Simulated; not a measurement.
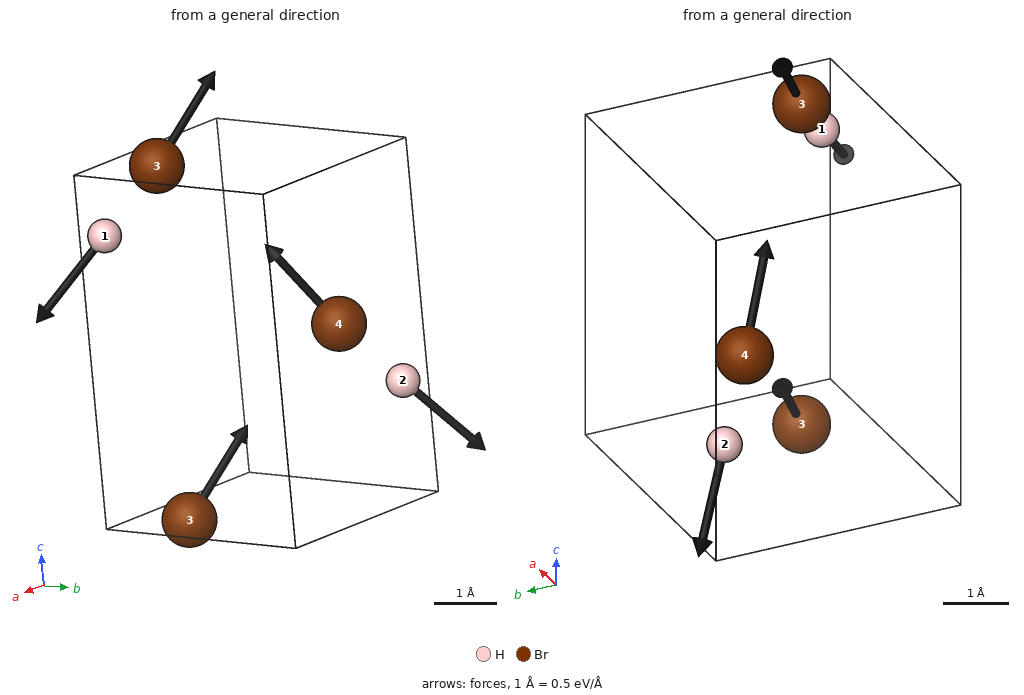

This spheres-only model is shown from two general directions. One simulation cell is framed, with atoms on its boundary repeated. The arrows are the computed forces on the atoms.

System: HBr. Theory: DFT PBEsol, scalar-relativistic, plane waves, PAW. Numerical settings: plane-wave cutoff 420 eV, a 6×6×4 mesh of k-points, Gaussian smearing of 0.05 eV, no spin polarisation.

**Are the atoms in equilibrium?**

No. The atoms still feel forces of up to about 0.77 eV/Å, far above a usual threshold of 0.01 to 0.03 eV/Å.

**How big are the forces on each element on average?**

Mean magnitudes: about H 0.77 eV/Å, Br 0.7 eV/Å.

Provenance: a structure as deposited in the Crystallography Open Database. The cell was then strained or its atoms displaced on purpose. A calculation with the program used it as input.

Run time: the PBEsol single point behind this (4 atoms in its input) took 6.8 s (wall time) on one thread of Arm Neoverse V1, with a peak memory of 0.34 GiB. The host was shared with other jobs. The program was a development build.
